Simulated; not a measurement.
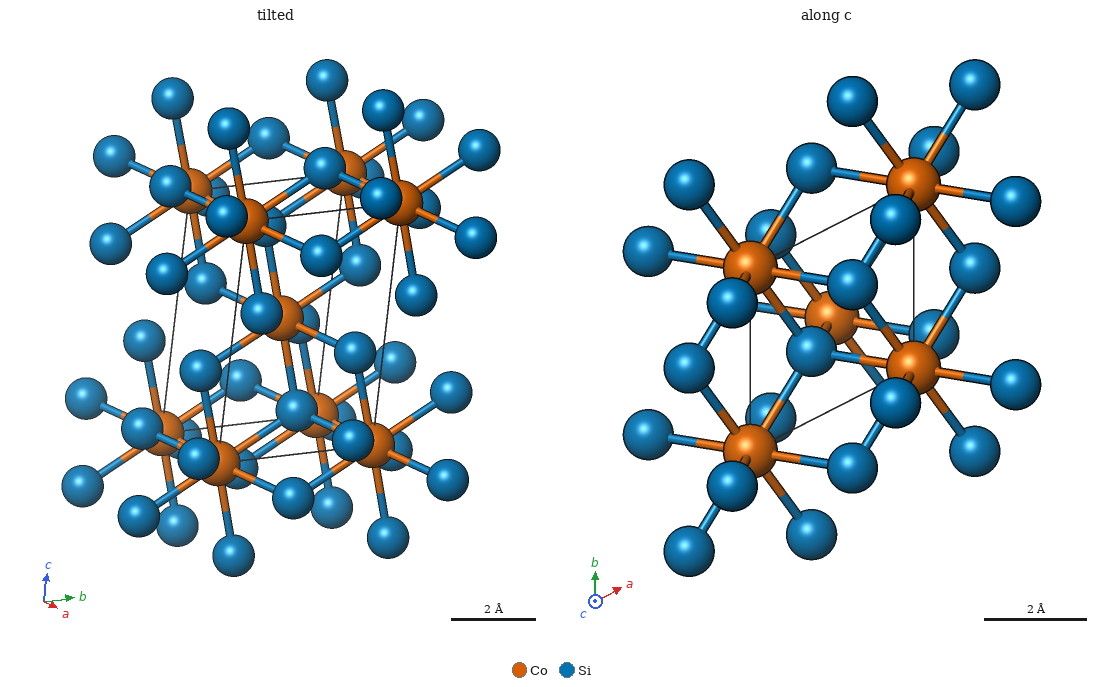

Structure drawing (ball-and-stick), viewed slightly off an axis and along the c axis. The lines enclose the unit cell; boundary atoms appear with their images. Some neighbours outside the box are added. Cell: a = 3.790 Å, b = 3.790 Å, c = 6.564 Å, α = 73.22°, β = 73.22°, γ = 60.00°.

Write a short crystallographic description.

The structure is one of CoSi$_{2}$. The space group is P1: only translations remain. It is a distorted form of a face-centred cubic structure, space group Fm-3m (No. 225) within 0.25 Å: fluorite (CaF₂ type). There are 6 atoms in the cell: 2 Co, 4 Si. The neighbours of Co are eight Si in a cubic arrangement at about 2.3 to 2.4 Å. Each Si is bonded to four Co in a tetrahedral arrangement at about 2.3 to 2.4 Å. The bonds build a three-dimensional framework.

It goes back to a structure as deposited in the Crystallography Open Database. The cell was then strained or its atoms displaced on purpose. The program was used for an electronic-structure calculation on it.

Timing: the PBE single point behind this (6 atoms in its input) took 76 s of wall time on 2 threads of Intel Xeon Platinum 8259CL (Skylake/Cascade Lake), with a peak memory of 1.5 GiB. The host was shared, so the time is rough. The program was a development build.
